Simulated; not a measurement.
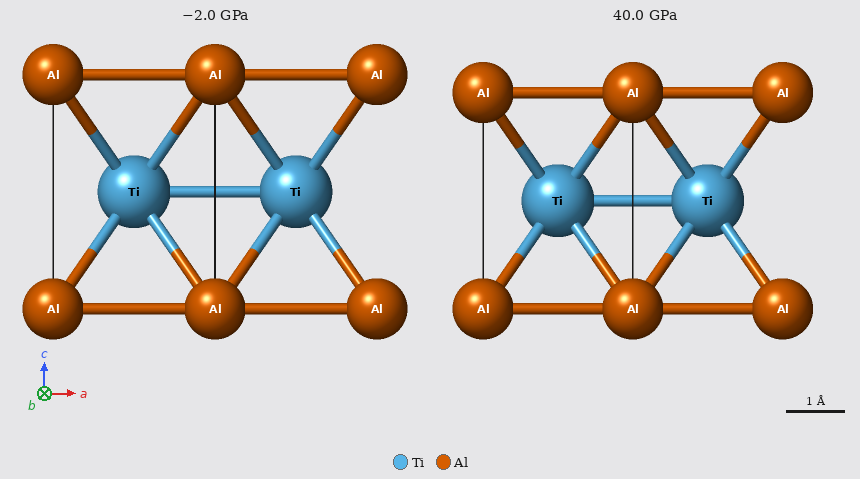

Solid TiAl (set up in P4/mmm), relaxed (cell and atoms) at several target pressures. The picture shows the first and the last member. The picture is a ball-and-stick view of the cell of the calculation, repeated 2 × 1 × 1 with one cell outlined, seen along the b axis.

Computed with an electronic-structure code: DFT r2SCAN, scalar-relativistic, plane waves, PAW. Set-up: plane-wave cutoff 500 eV; k-point mesh 14 × 14 × 10 at −2.0 to 20.0, 16 × 16 × 12 at 40.0 GPa; occupations gaussian; smearing width 0.1 eV; no spin polarisation; cell and atoms relaxed; force threshold 0.008 eV/Å.

```tsv
pressure (GPa)	volume (Å³/atom)	a (Å)	c (Å)
−2.0	16.332	2.826	4.090
0.0	16.050	2.810	4.066
2.0	15.800	2.795	4.044
5.0	15.456	2.775	4.014
10.0	?	?	?
20.0	14.110	2.692	3.894
40.0	12.897	2.613	3.776
```

Q: Estimate the missing row from the others, and compare with the calculation.

A: Murnaghan's form V = V₀(1 + B′P/B₀)^(−1/B′), with V₀ = 16.050 Å³ from the row at zero pressure, fits the other rows with B₀ = 124 GPa and B′ = 3.38 (largest miss 0.014 Å³). At 10.0 GPa it gives 16.050 × (1 + 3.38 × 10.0/124)^(−1/3.38) = 14.945 Å³ per atom. The calculation gives 14.941 Å³/atom (a = 2.744 Å, c = 3.969 Å). The estimate is 0.004 Å³/atom too high. From the first member to the last: Al–Ti 2.859 → 2.642 Å, Ti–Ti 2.826 → 2.613 Å, Al–Al 2.826 → 2.613 Å.

The whole series:

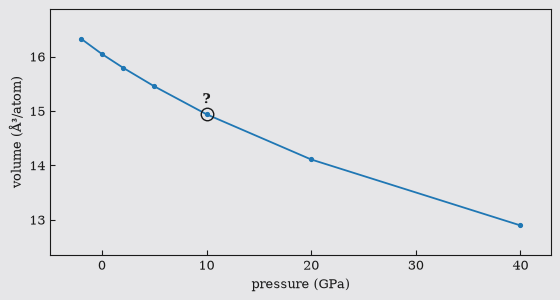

Whether another phase lies lower wasn't checked.

Timing: 7 of the runs behind this (inputs of 2 atoms) took 38 to 82 s of wall time each (median 76 s), on one thread of AMD EPYC (Zen 3) or Arm Neoverse V1. Among them: r2SCAN cell relaxation, 38 s. Launch command: `dft run input.yaml --threads 1 --pin off --max-ram 2560MiB --backend cpu --events-out ev --progress --plain --runs-dir out`. The hosts were shared, so the times are rough. The program was a development build.
